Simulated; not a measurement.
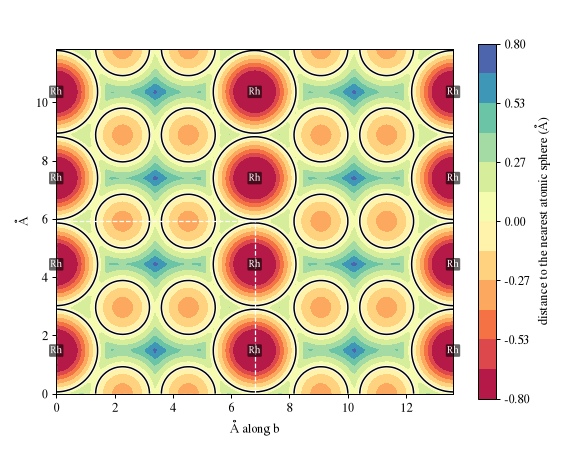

Map of the distance to the nearest atomic sphere in RhPb₂ in space group I4/mcm, computed on the section x = 0.000 (parallel to b and c; the dashed line is one cell). The black line marks the spheres' surfaces; positive values are empty space; unlabelled circles belong to atoms above or below the section.

The atoms' radii are covalent radii (Cordero): Rh 1.42 Å, Pb 1.46 Å.

The cell is taken from a calculation's input that goes back to an entry of the Crystallography Open Database (an earlier step may have relaxed or displaced it).

```cif
data_structure
_symmetry_space_group_name_H-M 'P 1'
_symmetry_Int_Tables_number 1
_cell_length_a 6.8073
_cell_length_b 6.8073
_cell_length_c 5.9184
_cell_angle_alpha 90.000
_cell_angle_beta 90.000
_cell_angle_gamma 90.000
_cell_volume 274.26
loop_
_atom_site_label
_atom_site_type_symbol
_atom_site_fract_x
_atom_site_fract_y
_atom_site_fract_z
_atom_site_occupancy
Rh1 Rh 0.00000 0.00000 0.25000 1
Rh2 Rh 0.00000 0.00000 0.75000 1
Pb1 Pb 0.16570 0.66570 0.00000 1
Pb2 Pb 0.33430 0.16570 0.00000 1
Pb3 Pb 0.33430 0.83430 0.50000 1
Pb4 Pb 0.16570 0.33430 0.50000 1
Rh3 Rh 0.50000 0.50000 0.75000 1
Rh4 Rh 0.50000 0.50000 0.25000 1
Pb5 Pb 0.66570 0.16570 0.50000 1
Pb6 Pb 0.83430 0.66570 0.50000 1
Pb7 Pb 0.83430 0.33430 0.00000 1
Pb8 Pb 0.66570 0.83430 0.00000 1
```

> Where is the largest hole in this section, and how large is it?

At 0.000, 0.500, 0.250 (fractional), where the distance reaches 0.72 Å; it is enclosed by 4 Pb in a tetrahedral arrangement. It is the largest hole of the crystal.

> How much of the crystal lies outside the spheres?

About 45 % of the cell's volume, and 42 % of this section's area.

> What can pass through?

The largest sphere that fits anywhere has a diameter of 1.43 Å; the largest that can travel through the crystal, about 1.1 Å.

Run time: the PBE single point behind this (6 atoms in its input) took 2.5 min (wall time) on one thread of Arm Neoverse V1. Launch command: `dft run input.yaml --threads 1 --pin off --max-ram 2560MiB --backend cpu --events-out ev --progress --plain --runs-dir out`. The host was shared, so the time is rough. The program was a development build.
